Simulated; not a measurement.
System: Rb₂PtC₂, space group P-3m1 (No. 164).

Input file:
```
crystal:
  lattice:
    - [5.3350296744, 0.0, 0.0]
    - [-2.6675148372, 4.620271228, 0.0]
    - [0.0, 0.0, 5.206999169]
  atoms:
    - { symbol: Rb, position: [0.3333333333, 0.6666666667, 0.27435127] }
    - { symbol: Rb, position: [0.6666666667, 0.3333333333, 0.72564873] }
    - { symbol: Pt, position: [0.0, 0.0, 0.0] }
    - { symbol: C, position: [0.0, 0.0, 0.6221306859] }
    - { symbol: C, position: [0.0, 0.0, 0.3778693141] }
kpoints:
  mp_grid: { grid: [6, 6, 4] }
hamiltonian:
  xc: pbesol
scf:
  occupations: { method: fixed }
phonons:
  method: dfpt
  dielectric: true
  qpoints: [[0, 0, 0]]
  rigid_motions: translations
```

Command:
```bash
dft run input.yaml --threads 4 --pin off --max-ram 5529MiB --backend cpu --events-out ev --progress --plain --runs-dir out
```

Computed with an electronic-structure code: Born effective charges by linear response at the zone centre, in units of the proton charge, Cartesian axes of the given cell; DFT, PBEsol, plane waves, PAW. Level: PBEsol, no spin polarisation.

```json
{"setting": "periodic directions", "value": "3"}
{"setting": "potentials", "value": "PAW"}
{"setting": "wave cutoff", "value": "420 eV"}
{"setting": "k mesh", "value": "6×6×4"}
```

What does the calculation give for the mean Born effective charge of each atom? The cases: Rb 1; Rb 2; Pt; C 1; C 2.

The largest in size is that of Pt, −2.14 e, and the charges add up to 0.00 e. Pt is the most anisotropic: its diagonal components run from −3.69 to −1.37 e. The Born charge xx, in e, is 1.254 for Rb 1, 1.254 for Rb 2, −1.369 for Pt, −0.569 for C 1 and −0.569 for C 2. The Born charge zz, in e, is 0.970 for Rb 1, 0.970 for Rb 2, −3.691 for Pt, 0.875 for C 1 and 0.875 for C 2.

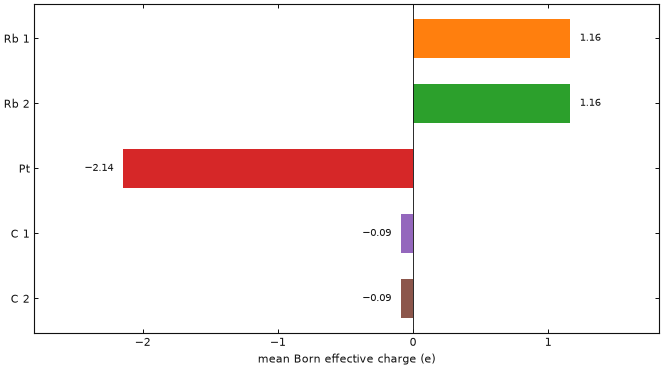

Keep in mind: field response not settled on the k mesh.

Timing: the PBEsol phonon run behind this took 2 min (wall time) on 4 threads of Intel Xeon 6975P-C (Granite Rapids), with a peak memory of 3.3 GiB. The host was shared, and the program was a development build.
